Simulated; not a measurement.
System: interstitial (added Na) in ZnSe.

Structure:
```xyz
2
Lattice="0.0000 2.8659 2.8659 2.8659 0.0000 2.8659 2.8659 2.8659 0.0000" Properties=species:S:1:pos:R:3 pbc="T T T"
Zn    0.0000    0.0000    0.0000
Se    4.2988    4.2988    4.2988
```

Calculation: charge states of a point defect in a periodic supercell, each relaxed, energies over the elements' standard states with the Fermi level at the host's valence band top, point-charge and potential alignment terms added, no band filling term, levels over that top; plane waves with PAW datasets; energies extrapolated to zero smearing. Level: PBE, allowed.

- host atoms in supercell: 32
- wave cutoff: 420 eV
- k mesh: 2×2×2
- occupations: Gaussian
- smearing width: 0.01 eV
- k shift: (0.5, 0.5, 0.5) (mesh steps)
- start displacement: 0.06 Å
- defect kind: interstitial
- added element: Na
- defect place: (0.25, 0.25, 0.25) (fraction of the host cell vector)
- host gap: 1.155 eV
- static dielectric xx yy zz: (10.79, 10.79, 10.79)

Describe the result: the formation energy of each charge state against the Fermi level.

Of the charges run, +1 is the lowest at every Fermi level in the gap, so no transition level between them lies inside it. Of the charges run, the lowest is +1 at the valence band top, +1 at mid-gap and +1 at the conduction band bottom, 1.16 eV higher. With the Fermi level at mid-gap the formation energy is −0.3 eV against the elements' standard states.

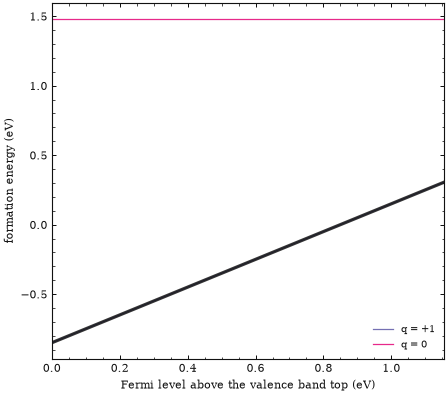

The thick line follows the lowest charge state; the axis spans the host's computed gap.

Note: charged cell in a neutralising background; coarse k mesh; fractional moment from partly filled bands; narrow smearing for a metal; potential alignment in doubt; random start near the defect, other minima possible; small supercell.

Wall time of the runs: PBE single point (32 atoms), 12 s; PBE relaxation (2 runs, 33 atoms), 2.8 to 7.3 min each. They ran on 4 threads of Intel Xeon Platinum 8488C (Sapphire Rapids). Launch command: `dft run input.yaml --threads 4 --pin off --max-ram 10240MiB --backend cpu --events-out ev --progress --plain --runs-dir out`. This isn't a like-for-like benchmark. The machines were shared, and the program was a development build.
